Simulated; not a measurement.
Ti3Al

```xyz
8
Lattice="-2.8610 0.0000 0.0000 -1.4305 -2.4777 0.0000 0.0000 0.0000 18.1042" Properties=species:S:1:pos:R:3 pbc="T T T"
Ti   -2.8610   -1.6518    9.0521
Ti   -2.8610   -1.6518    0.0000
Ti   -1.4305   -0.8259    6.8030
Ti   -1.4305   -0.8259   15.8551
Ti   -1.4305   -0.8259    2.2491
Ti   -1.4305   -0.8259   11.3012
Al   -2.8610   -1.6518    4.5260
Al   -2.8610   -1.6518   13.5781
```

Space group P-6m2; a cell that goes back to a database of computed crystals (as listed there, or changed since), not necessarily the ambient phase; computed without spin polarisation.

Method: DFT LDA, scalar-relativistic, plane waves, PAW.

What will maps of the valence pseudo-density and electron localisation function show?

Answer. Al–Al (2.86 Å): the density is about 0.19 e/Å³ at the midpoint; the ELF is about 0.55 at the midpoint.
Ti–Ti (2.86 Å): ρ is about 0.2 e/Å³ halfway; the ELF is about 0.25 at the midpoint: no localised pair shows between them.
The ELF has a maximum of about 0.70 in the space between the atoms, 1.7 Å from four Ti atoms, on no atom or two-centre bond.

Metal or insulator at this level of theory?

Answer. It is gapless in this calculation (a metal or semimetal).

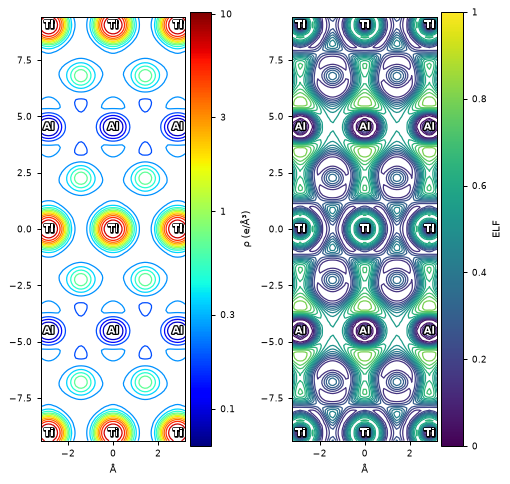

Computed valence pseudo-density and electron localisation function on the (010) plane of the calculation cell, in this order. Atoms just off the plane (Ti, 0.8 Å away) can leave unmarked features too.

The density is the valence pseudo-density of a PAW calculation; it isn't the true density close to the nuclei.

The LDA single point behind this (8 atoms in its input) needed 22 s (wall time) on 4 threads of Arm Neoverse N1, with a peak memory of 0.66 GiB. Launch command: `dft run input.yaml --threads 4 --pin off --max-ram 8192MiB --backend cpu --events-out ev --progress --plain --runs-dir out`. The host was shared, so the time is rough. The program was a development build.
